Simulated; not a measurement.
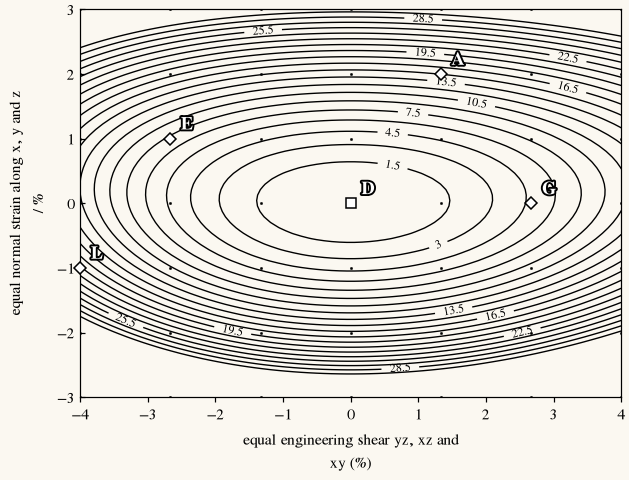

Cu₂O (Pn-3m, No. 224; 6 atoms in the cell). The energy is mapped over two homogeneous strains (x, y and z along the cube axes). First axis: equal engineering shear yz, xz and xy. Second axis: equal normal strain along x, y and z. Nothing is relaxed (fractional coordinates fixed). Grid: 7 × 7 points. Points are written as (first, second). Energies: meV/atom, counted from the lowest grid point. These are results of DFT PBE+U, scalar-relativistic, plane waves, PAW, not measurements. Settings: cutoff 520 eV, k-mesh 6×6×6, gaussian smearing 0.05 eV, U_eff Cu 4 eV, no spin polarisation.

Drawn: contour lines labelled in meV/atom (none above 30), dots at the grid points, lettered points. Between grid points the surface is interpolated.

Question: Which space group has the cell at each letter?

Answer: A: R-3m; D: Pn-3m; E: R-3m; G: R-3m; L: R-3m.

Question: Rank the lettered points by energy, lowest first.

Answer: D (0.0 meV/atom), G (4.8 meV/atom), E (8.7 meV/atom), A (15.1 meV/atom), L (19.7 meV/atom).

Question: What kind of point is each of A, D, E: minimum, saddle, maximum or slope?

Answer: A: on a slope; D: minimum; E: on a slope. (In these two coordinates alone; a stationary point may lie a little off the grid point.)

PAW datasets: the set soft_1.

Timing: the run behind this (6 atoms in its input) needed 13 min on 2 threads of Arm Neoverse N1. Launch command: `dft run input.yaml --threads 2 --pin off --max-ram 4096MiB --backend cpu --events-out ev --progress --plain --runs-dir out`. The host was shared, and the program was a development build.
